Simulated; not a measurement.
## Run report: Ti, geometry relaxation (part 2 of 2)

Ti (P-1, 6 atoms in the cell); DFT PBE, scalar-relativistic, plane waves, PAW, no spin polarisation; cutoff 420 eV, 7×5×15 k-mesh, Gaussian smearing of 0.1 eV. The structure derives from an entry of the Crystallography Open Database. It belongs to a series of runs on one base structure; here: film's bulk on the substrate's plane, third vector and atoms relaxed.

Geometry of the input (Å; fractional positions):
```
5.4698  0.0000  0.0000
-2.7349  8.2046  0.0000
-1.6111  1.0523  2.2874
Ti 0.2500  0.4444  0.5833
Ti 0.2500  0.1111  0.5833
Ti 0.2500  0.7778  0.5833
Ti 0.7500  0.5556  0.4167
Ti 0.7500  0.2222  0.4167
Ti 0.7500  0.8889  0.4167
```

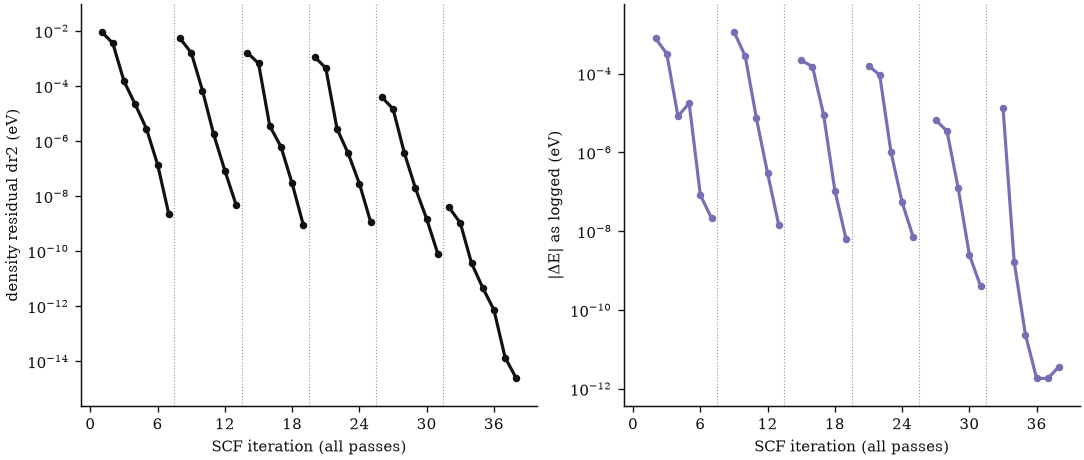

Fig. 1: Convergence of the self-consistent field: density residual dr2 and size of the energy change against the SCF iteration. The dotted lines part the SCF passes of the relaxation: geometry steps, rejected trials and re-solves on a re-selected basis. The 6 passes take 6 to 7 iterations each, 38 in all.

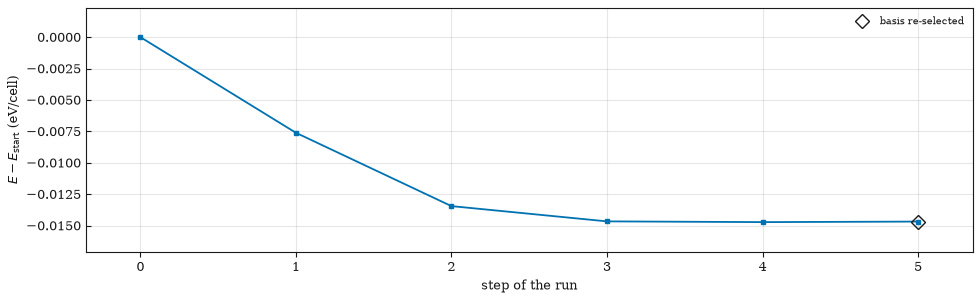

Fig. 2: Progress of the relaxation, step by step (the first geometry is step 0 here and step 1 in the log).

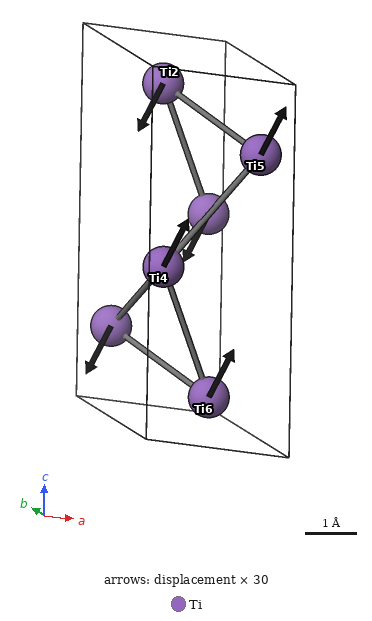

Fig. 3: The starting structure with the displacements (without the part carried along by the change of the cell) as black arrows, magnified 30 times (ball-and-stick view of the reduced cell, seen slightly off an axis). Over 4 geometry steps the energy falls by 14.7 meV per cell of the calculation. The largest force component goes from 0.1 to 0.0014 eV/Å. The pressure goes from 1.88 to 2.36 GPa. The largest moves relative to the cell, 0.036 Å, are those of Ti1, Ti2, Ti3, Ti4, Ti5 and Ti6. Cell: a 2.989 → 2.982 Å (−0.3 %), b 4.607 → 4.603 Å (−0.1 %), c 7.593 → 7.589 Å (−0.1 %), β 100.4° → 100.6°, γ 90.5° → 90.3°. Volume −0.4 %. Distances before and after: Ti1–Ti5 2.756 → 2.799 Å, Ti1–Ti4 2.927 → 2.887 Å, Ti1–Ti2 2.924 → 2.916 Å, Ti1–Ti1 2.989 → 2.982 Å. The space group stays P-1 (No. 2). A last SCF at the same geometry on a re-selected plane-wave basis shifts the energy by +0.0 meV per cell of the calculation. (Atoms are counted from 1 in the order of the input.)

```
basis re-selected at this cell: Δ(F+E_penalty+E_count) = +4.334e-5 eV, ΔP = +0.001 GPa vs the last step (what re-selecting the basis moved, of the pressure what is left beyond the Pulay correction that the steps carried, after the strain that the cell walked since its last selection, with what the two solves' SCF thresholds leave and, on support functions, any second-order correction that the steps lacked; it is no measure of the basis error at this ecutwfc). This SCF's stress stands 1.64e-2 GPa from its target on what of the cell is left free (relax.cell.stress_tol is 1.00e-1 GPa) and its largest allowed force component is 1.38e-3 eV/Å (relax.f_tol is 1.00e-2 eV/Å): within both
SCF converged after 7 iterations
Free energy (F): -14997.925631 eV
Harris-Foulkes:  -14997.925631 eV  (|F-HF|=3.64e-12)
Internal energy: -14997.892182 eV  (E = F + TS)
E sigma→0 (E₀):  -14997.908906 eV
Entropy (-TS):   -0.033449 eV (-5.575 meV/atom)
Fermi energy:    13.673102 eV
--- Per-component energies (eV) ---
  E_band       = -920.945263
  E_kinetic    = 1637.566429
  E_local      = -4816.536437  (includes V_loc(G=0)·N_el)
  E_nonlocal   = 48.688658
  E_hartree    = 1984.235535
  E_xc         = -585.848609
  E_vxc        = -733.041883  (∫ρ·V_xc dr)
  E_paw        = -6285.983377  (= ΣΔE_a)
  E_vpaw       = -1026.093820  (= ΣTr[D̂ρ^β])
  E_aug_tail   = 0.000717  (compensation charges beyond the density's cutoff)
  E_ewald      = -6980.015099
  E_smearing   = -0.033449  (= −TS)
  E_closure    = 0.000000  (closes the sum)
  Σ components = -14997.925631   (vs F -14997.925631, Δ=0.00e0)
--- Forces (eV/Å), atoms counted from 1 ---
  atom   1  Ti    -0.00036777    -0.00137982    -0.00007260
  atom   2  Ti    -0.00036777    -0.00137982    -0.00007260
  atom   3  Ti    -0.00036777    -0.00137982    -0.00007260
  atom   4  Ti     0.00036777     0.00137982     0.00007260
  atom   5  Ti     0.00036777     0.00137982     0.00007260
  atom   6  Ti     0.00036777     0.00137982     0.00007260
  max |Σ_I F_I| component: 4.34e-19 eV/Å
--- Stress (GPa, compression-positive) ---
        2.185326       2.059810      -0.011243
        2.059810       4.893090       0.008301
       -0.011243       0.008301       0.004730
  P = ⅓ Tr σ = 2.3610 GPa (23.610 kbar)
--- Band table (eV; the first three rows and the last of 263) ---
  k-point 0: bands = ["-43.0874", "-42.9925", "-42.9925", "-42.9314", "-42.9004", "-42.9004", "-19.7238", "-19.5094", "-19.5094", "-19.4144", "-19.4144", "-19.2869", "-19.2869", "-19.1971", "-19.1971", "-19.0694", "-19.0468", "-19.0468", "-19.0083", "-19.0078", "-19.0078", "-18.9598", "-18.9383", "-18.9035", "7.4666", "10.1248", "10.1248", "10.9721", "11.8661", "11.8661", "12.1480", "12.1480", "13.1887", "13.1887", "14.1634", "14.1634", "14.1825", "14.5523", "14.5777", "14.5777", "14.6009", "14.7729", "14.8281", "14.9950"]
  k-point 1: bands = ["-43.0816", "-42.9999", "-42.9802", "-42.9313", "-42.9060", "-42.8978", "-19.7079", "-19.5221", "-19.5131", "-19.4140", "-19.3688", "-19.3377", "-19.2647", "-19.2137", "-19.1678", "-19.0844", "-19.0567", "-19.0479", "-19.0285", "-19.0162", "-19.0054", "-18.9841", "-18.9461", "-18.9089", "7.6230", "9.8678", "10.5398", "11.0604", "11.8599", "11.9633", "12.0021", "12.3295", "13.1189", "13.1247", "14.0357", "14.0499", "14.1893", "14.2545", "14.4868", "14.5907", "14.6366", "14.7850", "14.8009", "14.9612"]
  k-point 2: bands = ["-43.0653", "-43.0013", "-42.9654", "-42.9308", "-42.9136", "-42.8984", "-19.6649", "-19.5293", "-19.5252", "-19.4019", "-19.3541", "-19.3233", "-19.2732", "-19.2395", "-19.1333", "-19.1273", "-19.0889", "-19.0665", "-19.0553", "-19.0496", "-19.0297", "-19.0109", "-18.9604", "-18.9238", "8.0758", "9.8003", "11.0333", "11.3067", "11.8944", "12.0426", "12.0810", "12.4267", "12.9751", "12.9975", "13.5553", "13.7585", "13.8899", "14.1650", "14.4230", "14.4542", "14.5561", "14.6986", "14.8777", "15.0077"]
  k-point 262: bands = ["-43.0399", "-42.9733", "-42.9661", "-42.9660", "-42.9423", "-42.9103", "-19.5762", "-19.5078", "-19.4928", "-19.4794", "-19.4054", "-19.2346", "-19.1906", "-19.1842", "-19.1665", "-19.1383", "-19.0957", "-19.0835", "-19.0459", "-19.0454", "-19.0307", "-18.9981", "-18.9807", "-18.9469", "8.6348", "10.3081", "10.5424", "10.8016", "11.3451", "11.5387", "12.5676", "12.6909", "13.2171", "13.2590", "13.5674", "13.9471", "13.9658", "14.0575", "14.2464", "14.4657", "14.6376", "14.6527", "14.7139", "14.7409"]
--- Relaxed structure (5 steps of the walk, 5 accepted, 1 SCFs on fresh bases) ---
  F+E_penalty+E_count = -14997.92563083 eV   max|allowed force component| = 1.380e-3 eV/Å   (the final SCF, on the basis selected at the relaxed cell)
  cell:  # Å, volume = 102.1985 Å³
    - [5.469762322391189, -1.2628483055507023e-7, 0.0008341763445973734]
    - [-2.73488135062284, 8.204643266065807, 0.002067091530900794]
    - [-1.6107983038319065, 1.0530421642270091, 2.2773533253910565]
  atoms:
    - { symbol: Ti, position: [0.25058547009961507, 0.44904250646689575, 0.5732777813468323] }
    - { symbol: Ti, position: [0.2505854700996152, 0.11570917313356252, 0.5732777813468323] }
    - { symbol: Ti, position: [0.25058547009961507, 0.7823758398002291, 0.5732777813468323] }
    - { symbol: Ti, position: [0.7494145299003849, 0.5509574935331041, 0.4267222186531681] }
    - { symbol: Ti, position: [0.7494145299003848, 0.21762416019977077, 0.4267222186531682] }
    - { symbol: Ti, position: [0.7494145299003849, 0.8842908268664373, 0.4267222186531682] }
```

## Trajectory as extended XYZ (Å, eV, eV/Å), 6 frames, from step=1 to step=6
```
6
Lattice="5.4698 0.0000 0.0000 -2.7349 8.2046 0.0000 -1.6111 1.0523 2.2874" Properties=species:S:1:pos:R:3:forces:R:3 step=1 energy=-14997.91095 pressure_GPa=1.88
Ti   -0.7879    4.2604    1.3343    0.0598   0.1005  -0.0537
Ti    0.1237    1.5255    1.3343    0.0598   0.1005  -0.0537
Ti   -1.6995    6.9953    1.3343    0.0598   0.1005  -0.0537
Ti    1.9116    4.9966    0.9531   -0.0598  -0.1005   0.0537
Ti    2.8233    2.2617    0.9531   -0.0598  -0.1005   0.0537
Ti    1.0000    7.7315    0.9531   -0.0598  -0.1005   0.0537
6
Lattice="5.4697 0.0001 0.0306 -2.7347 8.2045 -0.0553 -1.5983 1.0412 2.2450" Properties=species:S:1:pos:R:3:forces:R:3 step=2 energy=-14997.91856 pressure_GPa=3.30
Ti   -0.7737    4.2788    1.2692   -0.0093  -0.0271   0.0170
Ti    0.1378    1.5440    1.2876   -0.0093  -0.0271   0.0170
Ti   -1.6853    7.0137    1.2508   -0.0093  -0.0271   0.0170
Ti    1.9104    4.9669    0.9512    0.0093   0.0271  -0.0170
Ti    2.8220    2.2321    0.9696    0.0093   0.0271  -0.0170
Ti    0.9988    7.7018    0.9327    0.0093   0.0271  -0.0170
6
Lattice="5.4697 0.0000 0.0142 -2.7349 8.2046 -0.0222 -1.6052 1.0481 2.2635" Properties=species:S:1:pos:R:3:forces:R:3 step=3 energy=-14997.92440 pressure_GPa=2.75
Ti   -0.7755    4.2829    1.2938   -0.0175  -0.0131  -0.0034
Ti    0.1361    1.5480    1.3012   -0.0175  -0.0131  -0.0034
Ti   -1.6872    7.0177    1.2864   -0.0175  -0.0131  -0.0034
Ti    1.9052    4.9699    0.9617    0.0175   0.0131   0.0034
Ti    2.8169    2.2350    0.9691    0.0175   0.0131   0.0034
Ti    0.9936    7.7048    0.9543    0.0175   0.0131   0.0034
6
Lattice="5.4698 0.0000 0.0038 -2.7349 8.2046 -0.0011 -1.6096 1.0526 2.2778" Properties=species:S:1:pos:R:3:forces:R:3 step=4 energy=-14997.92562 pressure_GPa=2.28
Ti   -0.7804    4.2862    1.3066    0.0033   0.0028  -0.0002
Ti    0.1312    1.5513    1.3070    0.0033   0.0028  -0.0002
Ti   -1.6920    7.0211    1.3063    0.0033   0.0028  -0.0002
Ti    1.9057    4.9710    0.9738   -0.0033  -0.0028   0.0002
Ti    2.8174    2.2362    0.9742   -0.0033  -0.0028   0.0002
Ti    0.9941    7.7059    0.9735   -0.0033  -0.0028   0.0002
6
Lattice="5.4698 0.0000 0.0008 -2.7349 8.2046 0.0021 -1.6108 1.0530 2.2774" Properties=species:S:1:pos:R:3:forces:R:3 step=5 energy=-14997.92567 pressure_GPa=2.36
Ti   -0.7809    4.2879    1.3067   -0.0004  -0.0014  -0.0001
Ti    0.1308    1.5530    1.3060   -0.0004  -0.0014  -0.0001
Ti   -1.6925    7.0228    1.3074   -0.0004  -0.0014  -0.0001
Ti    1.9050    4.9698    0.9736    0.0004   0.0014   0.0001
Ti    2.8166    2.2349    0.9729    0.0004   0.0014   0.0001
Ti    0.9933    7.7046    0.9742    0.0004   0.0014   0.0001
6
Lattice="5.4698 0.0000 0.0008 -2.7349 8.2046 0.0021 -1.6108 1.0530 2.2774" Properties=species:S:1:pos:R:3:forces:R:3 step=6 energy=-14997.92563 pressure_GPa=2.36
Ti   -0.7809    4.2879    1.3067   -0.0004  -0.0014  -0.0001
Ti    0.1308    1.5530    1.3060   -0.0004  -0.0014  -0.0001
Ti   -1.6925    7.0228    1.3074   -0.0004  -0.0014  -0.0001
Ti    1.9050    4.9698    0.9736    0.0004   0.0014   0.0001
Ti    2.8166    2.2349    0.9729    0.0004   0.0014   0.0001
Ti    0.9933    7.7046    0.9742    0.0004   0.0014   0.0001
```

The PBE cell relaxation behind this (6 atoms in its input) needed 2.9 min on 4 threads of Intel Xeon at 2.7 GHz, with a peak memory of 1.1 GiB. The command was `dft run input.yaml --threads 4 --pin off --max-ram 10240MiB --backend cpu --events-out ev --progress --plain --runs-dir out`. The host was shared, so the time is rough. The program was a development build.
